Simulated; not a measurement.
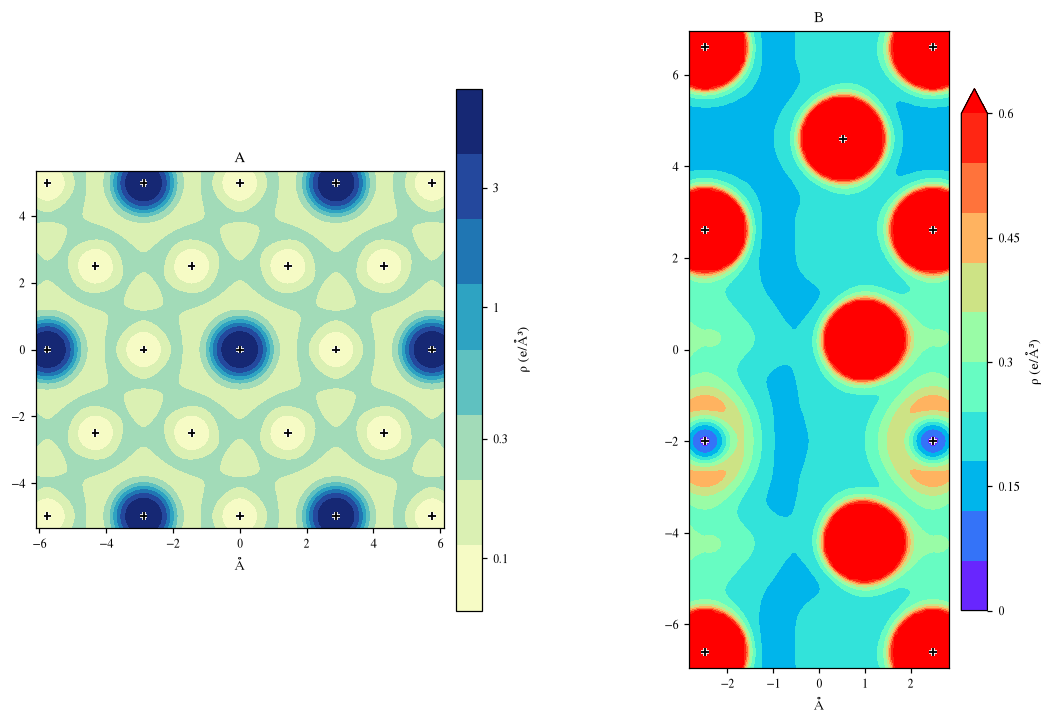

The valence pseudo-density of 2 systems, each on a plane through atoms (crosses mark nuclei in the plane).

Computed with DFT PBEsol, scalar-relativistic, plane waves, PAW.

System 1: ScAl3, the (111) plane of the calculation cell. Space group Pm-3m; a cell that goes back to a database of computed crystals (as listed there, or changed since), not necessarily the ambient phase.

```yaml
crystal:
  lattice:
    - [-4.07033, 4.07033, 4.07033]
    - [4.07033, -4.07033, 4.07033]
    - [4.07033, 4.07033, -4.07033]
  atoms:
    - { symbol: Sc, position: [0.50000, 0.50000, 0.00000] }
    - { symbol: Sc, position: [0.00000, 0.00000, 0.00000] }
    - { symbol: Sc, position: [0.00000, 0.50000, 0.50000] }
    - { symbol: Sc, position: [0.50000, 0.00000, 0.50000] }
    - { symbol: Al, position: [0.75000, 0.75000, 0.50000] }
    - { symbol: Al, position: [0.25000, 0.25000, 0.50000] }
    - { symbol: Al, position: [0.25000, 0.75000, 0.00000] }
    - { symbol: Al, position: [0.75000, 0.25000, 0.00000] }
    - { symbol: Al, position: [0.75000, 0.50000, 0.75000] }
    - { symbol: Al, position: [0.25000, 0.00000, 0.75000] }
    - { symbol: Al, position: [0.25000, 0.50000, 0.25000] }
    - { symbol: Al, position: [0.75000, 0.00000, 0.25000] }
    - { symbol: Al, position: [0.50000, 0.25000, 0.25000] }
    - { symbol: Al, position: [0.00000, 0.75000, 0.25000] }
    - { symbol: Al, position: [0.00000, 0.25000, 0.75000] }
    - { symbol: Al, position: [0.50000, 0.75000, 0.75000] }
```

System 2: Ti5Si, the (100) plane of the conventional cell. Space group R32; a cell that goes back to a database of computed crystals (as listed there, or changed since), not necessarily the ambient phase; computed without spin polarisation.

```
CELL_PARAMETERS angstrom
4.97954 0.00000 0.00000
-2.48977 4.31240 0.00000
0.00000 0.00000 13.19723
ATOMIC_POSITIONS crystal
Ti 0.00000 0.00000 0.15122
Ti 0.66667 0.33333 0.48455
Ti 0.33333 0.66667 0.81788
Ti 0.60462 0.00000 0.00000
Ti 0.27129 0.33333 0.33333
Ti 0.93796 0.66667 0.66667
Ti 0.00000 0.60462 0.00000
Ti 0.66667 0.93796 0.33333
Ti 0.33333 0.27129 0.66667
Ti 0.66667 0.33333 0.18212
Ti 0.33333 0.66667 0.51545
Ti 0.00000 0.00000 0.84878
Ti 0.39538 0.39538 0.00000
Ti 0.06204 0.72871 0.33333
Ti 0.72871 0.06204 0.66667
Si 0.33333 0.66667 0.16667
Si 0.00000 0.00000 0.50000
Si 0.66667 0.33333 0.83333
```

Question: Match each panel to its system.

Answer: Panel A is system 1, ScAl3: the plane holds Sc and Al. Sc–Al (2.88 Å): the density is about 0.18 e/Å³ at the midpoint. Panel B is system 2, Ti5Si: the plane holds Ti and Si. Ti–Ti (2.80 Å): ρ at the midpoint is about 0.19 e/Å³.

One of the runs behind this, the PBEsol cell relaxation (16 atoms in its input), needed 22 s of wall time on 2 threads of Arm Neoverse V1, with a peak memory of 0.68 GiB. Launch command: `dft run input.yaml --threads 2 --pin off --max-ram 5120MiB --backend cpu --events-out ev --progress --plain --runs-dir out`. The host was shared with other jobs. The program was a development build.
